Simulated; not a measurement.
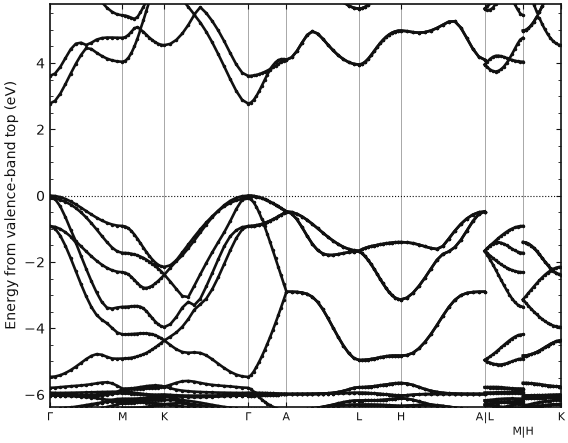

Band structure. Energies are counted from the top of the valence band.

Which of these calculations gave it?
A. HBr, space group Fm-3m, 2 atoms in the cell, HBr type; PBE
B. EuCd$_{2}$P$_{2}$, space group P-3m1, 5 atoms in the cell, EuCd2P2 type; PBE+SOC
C. ZnS, space group P6_3mc (No. 186), 4 atoms in the cell, ZnS type; r2SCAN

Answer. C. The bands leave a gap. The gap along this path is 2.78 eV and direct: both edges lie at Γ. Two bands meet at the valence-band top at Γ: it is doubly degenerate (spin aside). The next level lies only 0.08 eV lower. The top valence band spans 2.2 eV and the lowest conduction band 2.7 eV. A hexagonal (primitive) lattice: the path Γ–M–K–Γ–A–L–H–A|L–M|H–K runs through the special points of its Brillouin zone.

Method: DFT r2SCAN, scalar-relativistic, plane waves, PAW, no spin polarisation, 8×8×4 k mesh, 500 eV cutoff.

Run times: 3 timed runs behind this (inputs of 2 to 5 atoms) needed 5.4 to 69 s of wall time each, on 2 to 4 threads of Arm Neoverse V1 or Arm Neoverse V2. The hosts were shared with other jobs. The program was a development build.
